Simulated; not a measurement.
**Al: 6 runs along one coordinate**

System: Al (4 atoms in the cell).
Method: DFT PBE+D3(BJ), scalar-relativistic, plane waves, PAW, PAW set soft_1, no spin polarisation.

The 6 runs differ only in the geometry, by a shift of atoms along one path in a fixed cell. The shift s is measured from run 4: Al1 moves along the Cartesian direction (1.00, 0.00, 0.00), and Al3 with it in fixed proportion. The structure derives from a Materials Project entry.

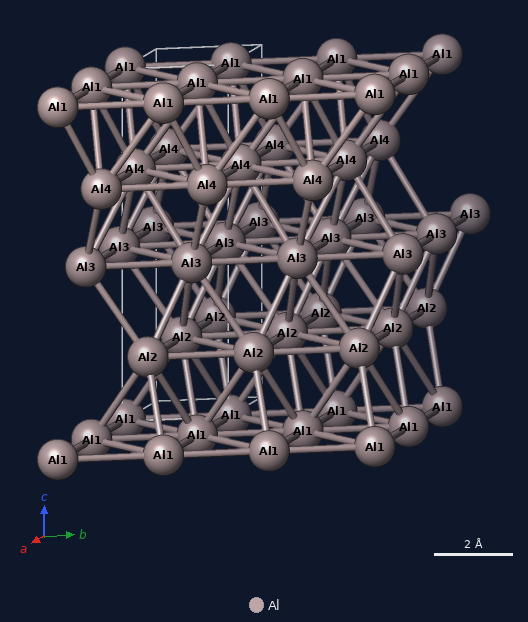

Figure 1. The structure of run 4 (ball-and-stick view of the cell of the calculation, repeated 3 × 3 × 1, seen slightly off an axis; atoms are numbered from 1 in the order of the input). An atom can appear more than once, as a periodic image.

**Input of run 4**
```yaml
crystal:
  lattice:
    - [2.7769904488, 0.0, 0.0]
    - [-1.3884952244, 2.4049442747, 0.0]
    - [0.0, 0.0, 9.2410470711]
  atoms:
    - { symbol: Al, position: [-0.0862699258, 0.0, 0.0] }
    - { symbol: Al, position: [0.3333333333, 0.6666666667, 0.25] }
    - { symbol: Al, position: [0.0862699258, 0.0, 0.5] }
    - { symbol: Al, position: [0.6666666667, 0.3333333333, 0.75] }
basis:
  ecutwfc: 420
kpoints:
  mp_grid: { grid: [18, 18, 4] }
hamiltonian:
  xc: pbe
  pseudopotentials: { kind: paw, paw: { folder: soft_1 } }
  dispersion: d3bj
scf:
  occupations: { method: gaussian, width: 0.15 }
output:
  forces: true
  stress: true
  eigenvalues: true
```

Command:
```bash
dft run input.yaml --threads 2 --pin off --max-ram 4096MiB --backend cpu --events-out ev --progress --plain --runs-dir out
```

Run 3 differs from it as follows:
```diff
-    - { symbol: Al, position: [-0.0862699258, 0.0, 0.0] }
+    - { symbol: Al, position: [-0.1294048887, 0.0, 0.0] }
-    - { symbol: Al, position: [0.0862699258, 0.0, 0.5] }
+    - { symbol: Al, position: [0.1294048887, 0.0, 0.5] }
```

**Results, with one run withheld**

```csv
run,shift s of Al1 (Å),"free energy per atom, from the lowest run given (meV)",pressure (GPa),force along the path (eV/Å)
1,−0.3594,81.11,5.50,1.076
2,−0.2396,51.73,4.51,0.879
3,−0.1198,?,?,?
4,0.0000,12.63,3.04,0.426
5,0.1198,3.13,2.64,0.210
6,0.2396,0.00,2.50,0.000
```

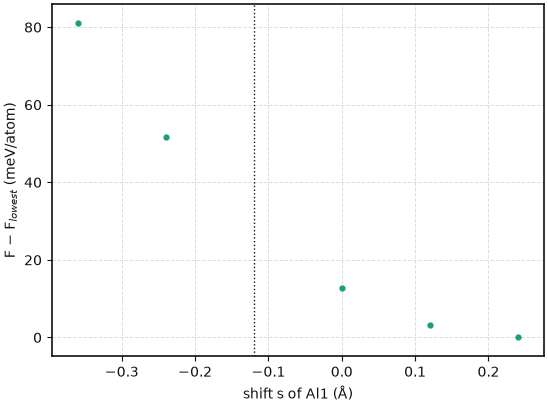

Figure 2. Free energy per atom of the runs given; the dotted line marks run 3.

Fit the runs given and predict run 3.

A cubic polynomial in the coordinate, fitted to the 5 runs given, misses them by at most 0.06 meV per atom. With x = s + 0.0479, it reads F = 18.378 − 129.75 x + 229.62 x² − 1.5681 x³ (meV per atom). At run 3 it gives 28.89 meV per atom, and the run itself gives 28.77. The slope of the fit gives a force −dF/ds of 0.651 eV/Å along the path (summed over the atoms that move), and the printed forces give 0.653 eV/Å. The fit has its minimum at s = 0.2355 Å.

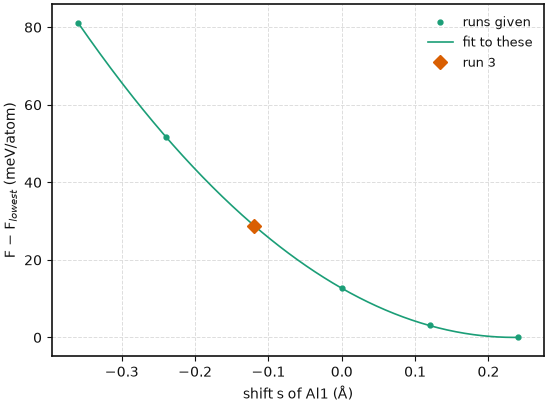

Figure 3. The fit and the withheld run.

**Output, shortened to warnings, some set-up lines, iterations and results (run 3)**
```
Basis set: ecut = 420 eV, 1195 PW (Γ), exchange–correlation on 40×40×128 points (8 copies of the dense FFT grid, shifted against one another)
Symmetry: 4 space group operations
k-points: 273 of 1296 (time reversal used)
Initial density: superposition of atomic densities (chi_scale 0.1, normalization cell)
[...]
SCF iter   1: F=—  HF=-2151.371880 eV  |F-HF|=—  |Δ(HF+E_count)|=         —  Δρ=2.40e-2  dr2=3.59e-1  ethr=3.10e-3  ⟨swp⟩=6.6  Hψ=48591  notcnv=0  defer=14
SCF iter   2: F=—  HF=-2151.303232 eV  |F-HF|=—  |Δ(HF+E_count)|=   6.86e-2  Δρ=1.59e-2  dr2=1.58e-1  ethr=2.99e-3  ⟨swp⟩=1.0  Hψ=6023  notcnv=0  defer=43
SCF iter   3: F=—  HF=-2151.216708 eV  |F-HF|=—  |Δ(HF+E_count)|=   8.65e-2  Δρ=3.01e-4  dr2=4.23e-5  ethr=1.32e-3  ⟨swp⟩=1.1  Hψ=3278  notcnv=0  defer=215
SCF iter   4: F=—  HF=-2151.216340 eV  |F-HF|=—  |Δ(HF+E_count)|=   3.68e-4  Δρ=1.08e-4  dr2=1.89e-5  ethr=3.53e-7  ⟨swp⟩=2.0  Hψ=4930  notcnv=0  defer=215
SCF iter   5: F=—  HF=-2151.216365 eV  |F-HF|=—  |Δ(HF+E_count)|=   2.53e-5  Δρ=4.14e-5  dr2=4.29e-6  ethr=1.57e-7  ⟨swp⟩=2.0  Hψ=4382  notcnv=0  defer=215
SCF iter   6: F=-2151.216364 eV  HF=-2151.216364 eV  |F-HF|=3.06e-8  |Δ(HF+E_count)|=   1.19e-6  Δρ=5.95e-6  dr2=4.64e-8  ethr=8.33e-10  ⟨swp⟩=6.9  Hψ=19291  notcnv=0
SCF 1 converged in 6 iterations: F = -2151.216364 eV  dr2 = 4.64e-8
SCF converged after 6 iterations
Free energy (F): -2151.216364 eV
Harris-Foulkes:  -2151.216364 eV  (|F-HF|=3.06e-8)
Internal energy: -2151.199327 eV  (E = F + TS)
E sigma→0 (E₀):  -2151.207846 eV
Entropy (-TS):   -0.017037 eV (-4.259 meV/atom)
Fermi energy:    8.608037 eV
--- Per-component energies (eV) ---
  E_band       = 48.416642
  E_kinetic    = 94.243823
  E_local      = 45.677354  (includes V_loc(G=0)·N_el)
  E_nonlocal   = 41.080217
  E_hartree    = 0.493411
  E_xc         = -152.636005
  E_vxc        = -119.114768  (∫ρ·V_xc dr)
  E_paw        = -1878.190653  (= ΣΔE_a)
  E_vpaw       = -14.456802  (= ΣTr[D̂ρ^β])
  E_aug_tail   = -0.000008  (compensation charges beyond the density's cutoff)
  E_ewald      = -300.424368
  E_disp       = -1.443100  (pairwise vdW)
  E_smearing   = -0.017037  (= −TS)
  E_closure    = -0.000000  (closes the sum)
  Σ components = -2151.216364   (vs F -2151.216364, Δ=0.00e0)
--- Forces (eV/Å), atoms counted from 1 ---
  atom   1  Al     0.32635601     0.00000000     0.00000000
  atom   2  Al     0.00000000    -0.18551752     0.00000000
  atom   3  Al    -0.32635601     0.00000000     0.00000000
  atom   4  Al     0.00000000     0.18551752     0.00000000
  max |Σ_I F_I| component: 0.00e0 eV/Å
--- Stress (GPa, compression-positive) ---
        3.213224       0.000000       0.000000
        0.000000       3.305659       0.000000
        0.000000       0.000000       4.494319
  P = ⅓ Tr σ = 3.6711 GPa (36.711 kbar)
```

Timing: 6 timed runs behind this (PBE+D3(BJ) single point; inputs of 4 atoms) took 3.8 to 23 s of wall time each (median 18 s), on 2 threads of Arm Neoverse N1. The hosts were shared, so the times are rough. The program was a development build.
